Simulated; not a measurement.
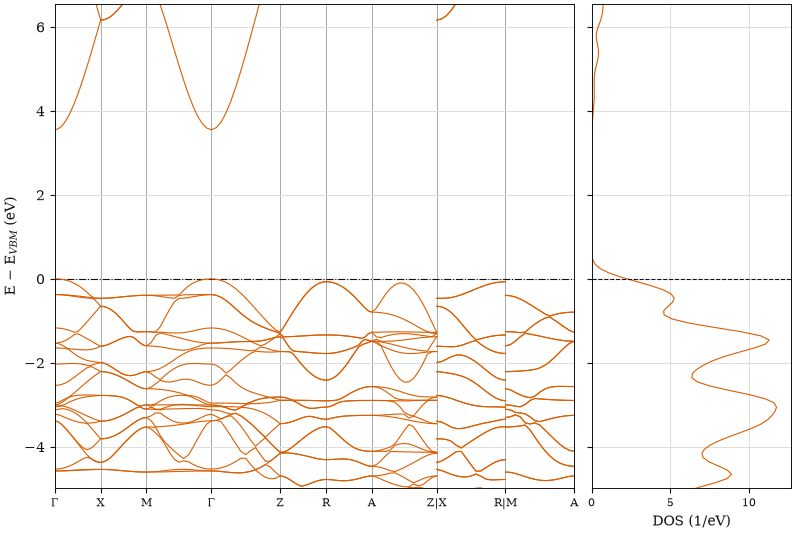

Band structure and density of states. Energies are counted from the top of the valence band. The DOS curve is built from the levels of the k mesh with Gaussians 0.55 eV wide, which also blur the band edges; ripples of that width can come from the mesh.

Question: Which Bravais lattice do the labels of the path belong to?

Answer: A primitive tetragonal lattice: the path Γ–X–M–Γ–Z–R–A–Z|X–R|M–A runs through the special points of its Brillouin zone.

Input of the run:

```yaml
crystal:
  lattice:
    - [4.7048, 0.0, 0.0]
    - [0.0, 4.7048, 0.0]
    - [0.0, 0.0, 3.1338]
  atoms:
    - { symbol: Zn, position: [0.5, 0.5, 0.5] }
    - { symbol: Zn, position: [0.0, 0.0, 0.0] }
    - { symbol: F, position: [0.8024, 0.1976, 0.5] }
    - { symbol: F, position: [0.6976, 0.6976, 0.0] }
    - { symbol: F, position: [0.1976, 0.8024, 0.5] }
    - { symbol: F, position: [0.3024, 0.3024, 0.0] }
hamiltonian:
  xc: pbe
  pseudopotentials: { kind: paw }
kpoints:
  mp_grid: { grid: [6, 6, 9] }
  band_path:
    path:
      - [[0.0, 0.0, 0.0], [0.0, 0.5, 0.0], [0.5, 0.5, 0.0], [0.0, 0.0, 0.0], [0.0, 0.0, 0.5], [0.0, 0.5, 0.5], [0.5, 0.5, 0.5], [0.0, 0.0, 0.5]]
      - [[0.0, 0.5, 0.0], [0.0, 0.5, 0.5]]
      - [[0.5, 0.5, 0.0], [0.5, 0.5, 0.5]]
    npoints: 14
scf:
  occupations: { method: fermi_dirac, width: 0.05 }
  n_extra_bands: 15
output:
  forces: true
  stress: true
  eigenvalues: true
  fatbands: true
  write_density: true
  write_potential: true
  elf: true
  volumetric_format: npy
```

System: rutile-type ZnF₂, space group P4_2/mnm (No. 136), 6 atoms in the cell.

Computed with an electronic-structure code: PBE, built-in PAW, no spin polarisation, no spin-orbit coupling, 6×6×9 k mesh, 420 eV cutoff.

Question: What does the band structure say about the gap?

Answer: The bands leave a gap. The gap along this path is 3.55 eV and direct: both edges lie at Γ. At R the top valence band lies only 0.07 eV lower.

Question: How many bands meet at the valence-band top?

Answer: The top valence level at Γ is a single band, not degenerate (spin aside).

Question: What are the direct gaps at Γ and X?

Answer: The direct gaps are 3.55 eV at Γ and 6.63 eV at X.

LDA, GGA and most meta-GGA functionals understate gaps. The cell is at 6 GPa in this functional.

The PBE band structure behind this (6 atoms in its input) needed 9 s (wall time) on 2 threads of Arm Neoverse V2, with a peak memory of 0.44 GiB. Launch command: `dft run input.yaml --threads 2 --pin off --max-ram 5632MiB --backend cpu --events-out ev --progress --plain --runs-dir out`. The host was shared, so the time is rough. The program was a development build.
